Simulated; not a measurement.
# CdSe (Cadmoselite) (P6_3mc): equation of state

How stiff is CdSe (Cadmoselite) in PBEsol, and what volume does it want? The cell is scaled to several volumes.

Program: an electronic-structure code. These are calculated values, not measurements. Logs are shortened: lines on timing, memory, paths and dates and some standing lists are left out, and cuts for length are marked.

## Step 1: Starting point

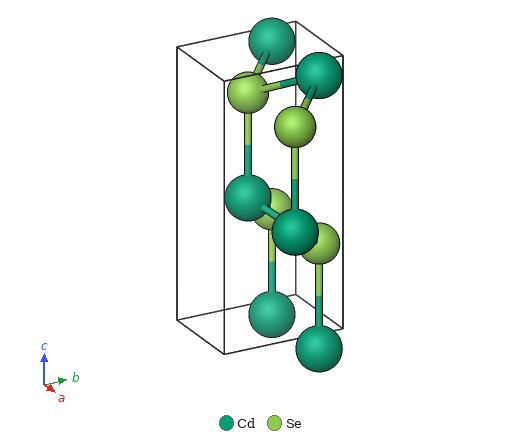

The structure, seen slightly off an axis (cadmium teal, selenium green).

## Step 2: Equation of state, PBEsol

Potentials or basis: all-electron LAPW, scalar-relativistic.

This step only gathers the single runs of the series.

Results:

```yaml
Equilibrium_volume: 28.19 Å³/atom
Bulk_modulus_at_fixed_shape_and_positions: 52 GPa
Pressure_derivative_of_the_bulk_modulus: 4.7
```

Energy against volume, from the lowest point:
```csv
volume (Å³/atom),energy (meV/atom)
26.416,20.43
26.978,9.16
27.540,2.51
28.102,0.00
28.665,1.17
29.227,5.64
29.789,13.05
```

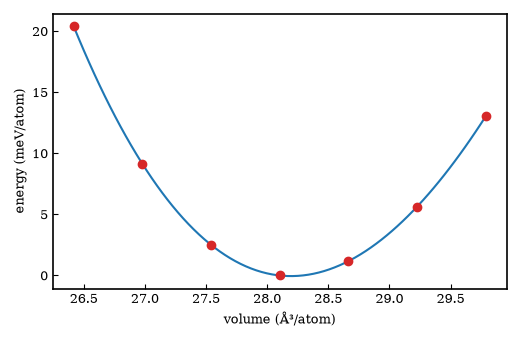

E(V) and its fit.

Caveat: the cell was scaled at fixed shape and fractional positions, which overstates the stiffness of a crystal with free parameters, most of all of layers and chains.

Timing: the PBEsol equation of state behind this (4 atoms in its input) took 6.1 min (wall time) on 2 threads of AMD EPYC 7R43 (Zen 3). The host was shared, so the time is rough. The program was a development build.
